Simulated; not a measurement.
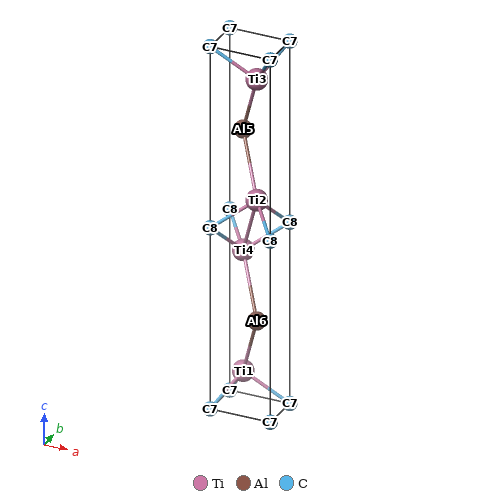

The system is Ti₂AlC (P6_3/mmc, No. 194; 8 atoms in the cell); the picture shows the reference structure. The cell is strained homogeneously, by one strain along x and y and another along z, with fractional coordinates fixed (x along [1 0 0], z along [0 0 1] of the conventional cell). Coordinates scanned: (1) strain along x and y; (2) strain along z. The scan uses a 5 × 5 grid. Points are written as (first, second). Energies are in meV/atom, from the lowest grid point. All numbers below come from an electronic-structure code, DFT PBEsol, scalar-relativistic, plane waves, PAW. Settings: cutoff 420 eV, k-mesh 18×18×4 in the order of the run's cell vectors, gaussian smearing 0.15 eV, no spin polarisation.

Its coordinates:

```yaml
crystal:
  lattice:
    - [3.03791, 0.00000, 0.00000]
    - [-1.51895, 2.63091, 0.00000]
    - [0.00000, 0.00000, 13.63650]
  atoms:
    - { symbol: Ti, position: [0.33333, 0.66667, 0.08328] }
    - { symbol: Ti, position: [0.66667, 0.33333, 0.58328] }
    - { symbol: Ti, position: [0.66667, 0.33333, 0.91672] }
    - { symbol: Ti, position: [0.33333, 0.66667, 0.41672] }
    - { symbol: Al, position: [0.33333, 0.66667, 0.75000] }
    - { symbol: Al, position: [0.66667, 0.33333, 0.25000] }
    - { symbol: C, position: [0.00000, 0.00000, 0.00000] }
    - { symbol: C, position: [0.00000, 0.00000, 0.50000] }
```

Range: strain along x and y from −8 to 8 %; strain along z from −8 to 8 %.

### Predict the map.

The lowest grid point is at (0 %, 0 %). No other kind of well shows on this grid. The highest grid point, (−8 %, −8 %), lies 536 meV/atom above the lowest. Round the minimum the valley is somewhat tilted: raising strain along x and y shifts the best value of strain along z downwards (coupling k₁₂/√(k₁₁k₂₂) about 0.3).

```csv
"strain along z ↓, strain along x and y →",−8,−4,0,4,8
8,225,89,81,169,330
4,224,55,22,93,243
0,269,61,0,51,186
−4,368,118,25,51,165
−8,536,238,106,99,186
```

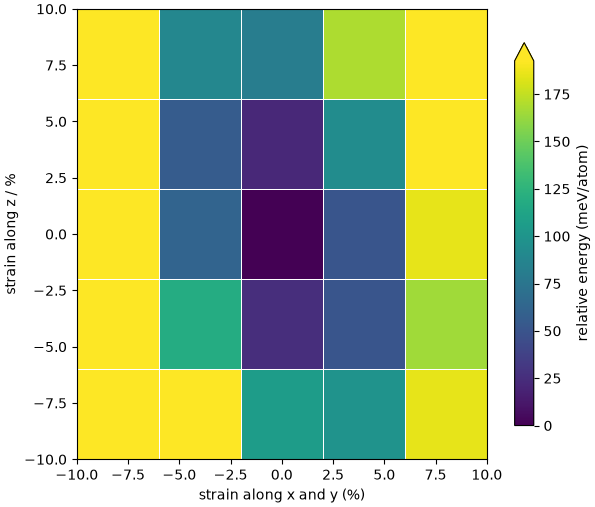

In the figure: one coloured cell a grid point, one colour for all values above the top of the scale.
